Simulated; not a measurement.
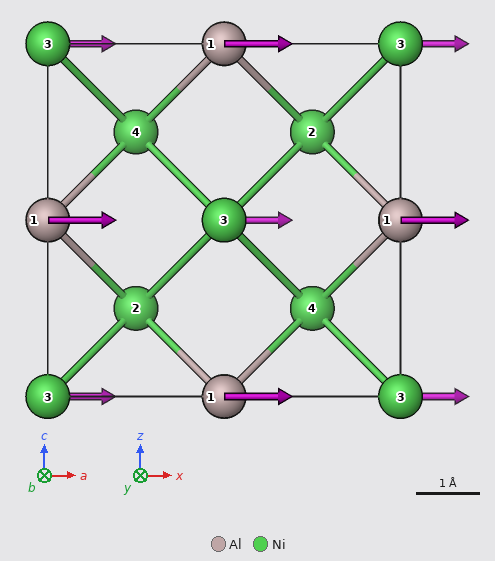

A scan of solid AlNi3 (Fm-3m): the whole Al sublattice is shifted rigidly, along Cartesian [1 0 0], all else fixed. The picture shows the reference cell. The purple arrows give the direction of positive displacement. The picture is a ball-and-stick view of the conventional cell (4 times the calculation's cell), seen along the b axis. Lengths and directions refer to the drawn axes.

Method: DFT r2SCAN, scalar-relativistic, plane waves, PAW. (plane-wave cutoff 500 eV; k-point mesh 14 × 14 × 14; occupations gaussian; smearing width 0.15 eV; no spin polarisation). Energies (free energies at the smearing named) are counted from the relaxed crystal.

```xyz
4
Lattice="0.0000 2.8019 2.8019 2.8019 0.0000 2.8019 2.8019 2.8019 0.0000" Properties=species:S:1:pos:R:3 pbc="T T T"
Al    2.8019    2.8019    2.8019
Ni    1.4009    1.4009    1.4009
Ni    0.0000    0.0000    0.0000
Ni    4.2028    4.2028    4.2028
```

**Give the energy at each point (the displacement: −0.100, −0.050, 0.000, 0.025, 0.075 Å).**

```
displacement (Å)  energy change (meV/cell)
          −0.100                      46.9
          −0.050                      11.7
           0.000                       0.0
           0.025                       2.9
           0.075                      26.4
```

Of the computed points the lowest is at the displacement 0.00 Å, 0.0 meV/cell. At the ends of the scan the energy is 46.9 meV/cell (−0.10 Å) and 26.4 meV/cell (0.075 Å). A fit over the points gives a curvature at zero of about 9.4 eV/Å² per cell. At the highest point the shortest interatomic distance is 2.37 Å, against 2.43 Å in the reference. The distortion takes the space group from Fm-3m to I4mm.

The computed profile:

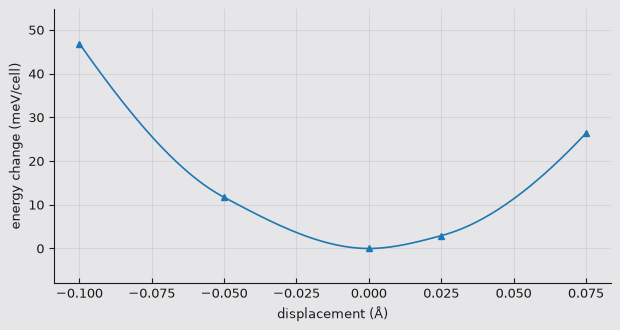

Time and hardware: 5 of the runs behind this (r2SCAN single point; inputs of 4 atoms) needed 17 to 91 s of wall time each (median 72 s), on one thread of Arm Neoverse V2. Launch command: `dft run input.yaml --threads 1 --pin off --max-ram 2560MiB --backend cpu --events-out ev --progress --plain --runs-dir out`. The hosts were shared with other jobs. The program was a development build.
